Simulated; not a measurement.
System: Cu, space group I4/mmm (No. 139).

Structure:
```xyz
1
Lattice="-1.4451 1.4451 1.3600 1.4451 -1.4451 1.3600 1.4451 1.4451 -1.3600" Properties=species:S:1:pos:R:3 pbc="T T T"
Cu    0.0000    0.0000    0.0000
```

How it was computed, with an electronic-structure code: third-order Birch-Murnaghan fit to density functional energies at scaled volumes of the given relaxed cell, shape and atoms relaxed at each volume (as far as symmetry leaves them free); energies count from the fitted minimum; plane waves with PAW datasets, Γ-centred k mesh. Level: PBEsol, no spin polarisation.

wave cutoff 420 eV; k mesh 20×20×20; occupations Gaussian; smearing width 0.1 eV.

Describe the result: the energy above the minimum against volume. The volume takes the values 9.997, 10.338, 10.679, 11.020, 11.360, 11.701, 12.042, 12.496 Å³/atom.

A third-order Birch–Murnaghan fit gives V0 = 11.36 Å³/atom, B0 = 165 GPa and B′ = 4.9. The energy above the minimum is 108.5 meV/atom at volume 9.997 Å³/atom and 48.3 meV/atom at 12.496 Å³/atom; the lowest computed point is at volume 11.360 Å³/atom (0.0 meV/atom), in a single well. The solid is metallic at every point.

```
volume (Å³/atom)  energy above the minimum (meV/atom)
           9.997                                108.5
          10.338                                 57.2
          10.679                                 23.8
          11.020                                  5.6
          11.360                                  0.0
          11.701                                  5.0
          12.042                                 18.8
          12.496                                 48.3
```

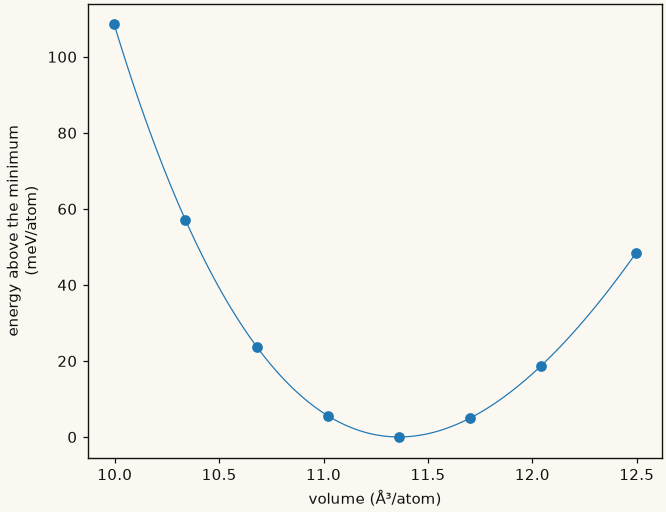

Wall time of the runs, where recorded: PBEsol fixed-volume relaxation (7 runs), 11 to 25 s each; PBEsol cell relaxation, 20 s. They ran on one thread of various AMD EPYC, Arm Neoverse and Intel Xeon processors. Launch command of the longest: `dft run input.yaml --threads 1 --pin off --max-ram 2560MiB --backend cpu --events-out ev --progress --plain --runs-dir out`. Each time covers all that its run computed. The hosts were shared with other jobs. The program was a development build.
